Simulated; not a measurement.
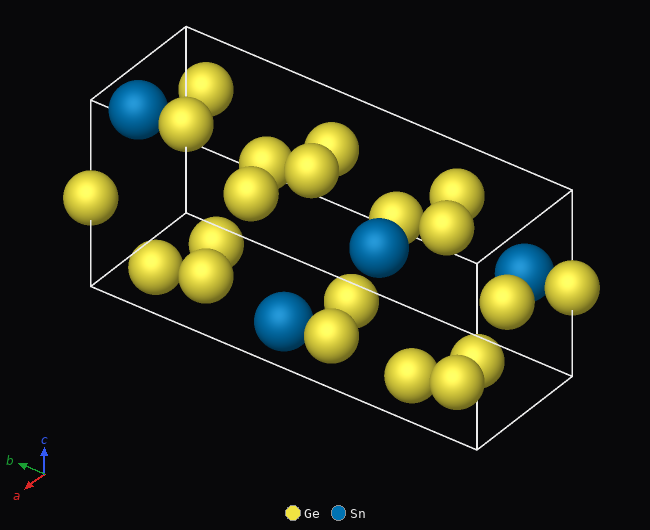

We look at a spheres-only model of the crystal from a general direction. The conventional unit cell is outlined; an atom on or near a face, edge or corner is repeated at each equivalent position.

The cell is given by a = 4.111 Å, b = 12.341 Å, c = 5.834 Å, α = 90.00°, β = 90.00°, γ = 90.00°.

> What is the formula unit?

SnGe₅. The cell holds 2 Sn, 10 Ge, counting shared atoms by their share.

> State the lattice type.

Body-centred orthorhombic.

> What space-group symmetry does the structure have?

Imm2 (No. 44), with Ge on 4d, Ge on 2a, Sn on 2b and Ge on 4d.

The structure was taken from a structure listed in the Materials Project, with elements exchanged, so it need not be a known form of the compound. Relaxation method: unnamed code, DFT PBEsol, scalar-relativistic, plane waves, PAW.

The PBEsol cell relaxation behind this (6 atoms in its input) took 3 min of wall time on one thread of AMD EPYC 9R45 (Zen 5), with a peak memory of 1.1 GiB. The host was shared with other jobs. The program was a development build.
